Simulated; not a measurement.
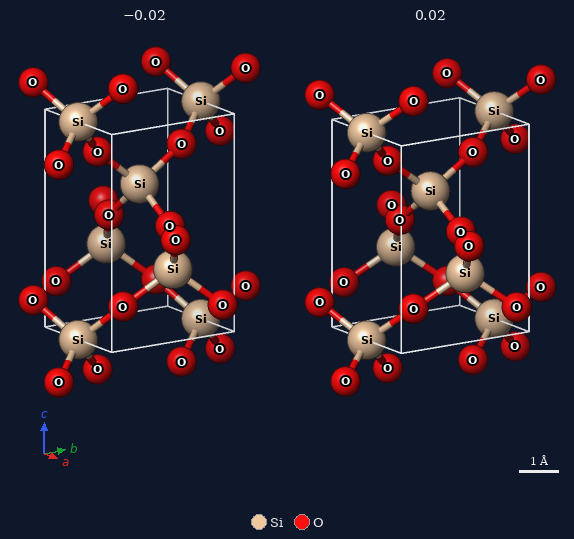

Solid SiO2 (set up in P6_422), under biaxial strain in the a–b plane (c and atoms relaxed), with energies (extrapolated to zero smearing) counted from the relaxed crystal, which is the row at zero. The picture shows the first and the last member. The picture is a ball-and-stick view of the cell of the calculation, seen slightly off an axis.

Computed with an electronic-structure code: DFT LDA, scalar-relativistic, plane waves, PAW. Settings: plane-wave cutoff 420 eV; k-point mesh 6 × 6 × 4; occupations gaussian; smearing width 0.02 eV; no spin polarisation; force threshold 0.008 eV/Å.

```csv
strain,energy (meV/atom),a (Å),c (Å),band gap (eV)
−0.02,4.74,4.938,5.655,5.47
−0.01,?,?,?,?
0.0,0.00,5.039,5.525,5.49
0.01,1.25,5.089,5.457,5.47
0.02,4.80,5.139,5.388,5.43
```

One row is withheld. What does the calculation give there?

A parabola through three neighbouring rows (−0.02, 0.0, 0.01) gives, with Lagrange weights, (0.3333)(4.74) + (1.0000)(0.00) + (−0.3333)(1.25) = 1.16 meV/atom. The calculation gives 1.20 meV/atom (a = 4.988 Å, c = 5.591 Å). The estimate is 0.04 meV/atom too low. For the gap a parabola through the rows −0.02, 0.0, 0.01 gives 5.49 eV, and the calculation 5.49 eV (semilocal gaps, lower than measured ones as a rule). From the first member to the last: O–Si 1.599 → 1.608 Å.

The whole series:

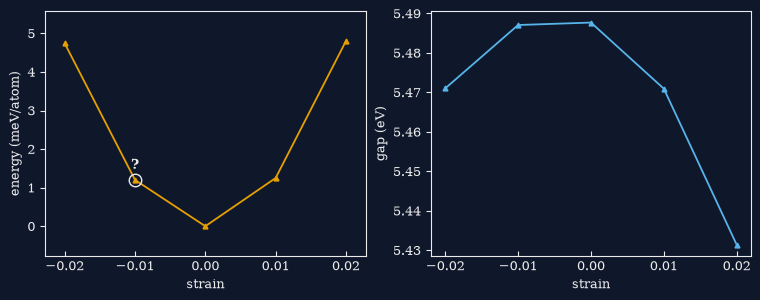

Whether another phase lies lower wasn't checked.

Wall times with 9 atoms in the input, where recorded: LDA single point, 2.7 s on 2 threads of virtual AMD Turin (Zen 5); LDA cell relaxation (4 runs), 55 to 70 s each on 2 threads of Intel Xeon at 2.5 GHz (Skylake/Cascade Lake). Launch command: `dft run input.yaml --threads 2 --pin off --max-ram 5120MiB --backend cpu --events-out ev --progress --plain --runs-dir out`. Each time covers all that its run computed. The hosts were shared with other jobs. The program was a development build.
